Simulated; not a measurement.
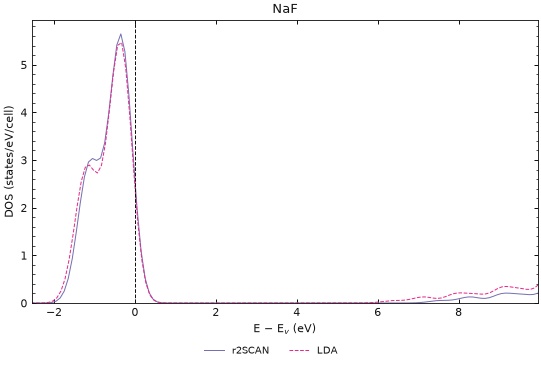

Total densities of states of rocksalt NaF, space group Fm-3m, 2 atoms in the primitive cell (cubic a = 4.640 Å), by two methods on the same cell. The DOS curves are built from the levels of the k mesh with Gaussians 0.55 eV wide, which also blur the band edges; ripples of that width can come from the mesh. Each is counted from its own valence-band top.

How do the methods compare?

Answer. r2SCAN gives a gap of 7.11 eV and LDA gives a gap of 5.96 eV.

Settings. r2SCAN: built-in PAW, no spin polarisation, no spin-orbit coupling, 10×10×10 k mesh, 500 eV cutoff, Fermi-Dirac smearing of 0.05 eV. LDA: built-in PAW, no spin polarisation, no spin-orbit coupling, 10×10×10 k mesh, 420 eV cutoff, Fermi-Dirac smearing of 0.05 eV.

Gaps are the smallest over all k points computed. The cell is at −4 GPa in LDA and −2 GPa in r2SCAN. The PAW data sets were made with another functional. LDA, GGA and most meta-GGA functionals understate gaps.

Wall-clock times with 2 atoms in the input: LDA band structure, 2.1 s; r2SCAN band structure, 2.9 s. They ran on one thread of Intel Xeon at 2.3 GHz. The times give a sense of scale, and aren't a controlled comparison. The hosts were shared, so the times are rough. The program was a development build.
